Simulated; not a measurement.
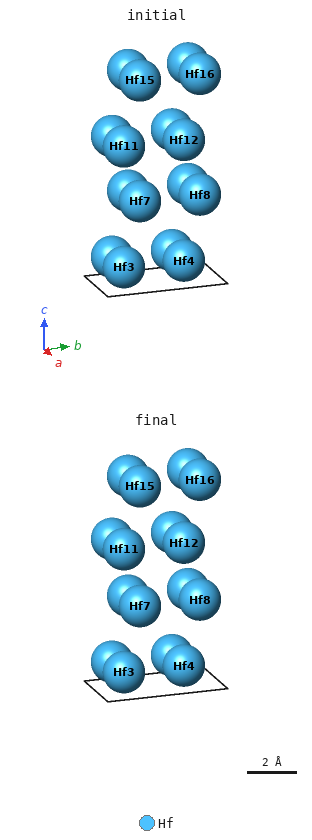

The structure of a slab of composition Hf (cut from the P6_3/mmc phase) before (top) and after (bottom) a constrained relaxation, at one scale.

The picture is a spheres-only view of the cell of the calculation, outlined in the plane, without the vacuum, seen from a free direction.

Case: clean slab, lower planes held. The slab is the (0 0 1) face of Hf. 8 atoms are held fixed.

Method: DFT PBE+D3(BJ), scalar-relativistic, plane waves, PAW. (plane-wave cutoff 420 eV; k-point mesh 4 × 4 × 1; occupations gaussian; smearing width 0.1 eV; no spin polarisation; dipole correction; atoms relaxed in a fixed cell; force threshold 0.03 eV/Å; at most 70 steps)

Summarise the run.

Answer. The energy falls by 0.189 eV per cell of the calculation in 2 accepted moves (3 points after the start). Largest force component left free by the constraints: 0.79 eV/Å at the start, 0.021 eV/Å at the end. The line search rejected the trial step at point 1 of the run, counted from 0. The largest moves, 0.092 Å, are those of Hf atoms. The lattice vectors keep their values. Among the contacts that change: Hf–Hf 3.106 → 3.004 Å, Hf–Hf 3.106 → 3.181 Å.

Timing: a run of the PBE+D3(BJ) relaxation behind this (16 atoms in its input) needed 2.1 min of wall time on 4 threads of Arm Neoverse V2, with a peak memory of 3 GiB. Launch command: `dft run input.yaml --threads 4 --pin off --max-ram 12288MiB --backend cpu --events-out ev --progress --plain --runs-dir out`. The host was shared, and the program was a development build.
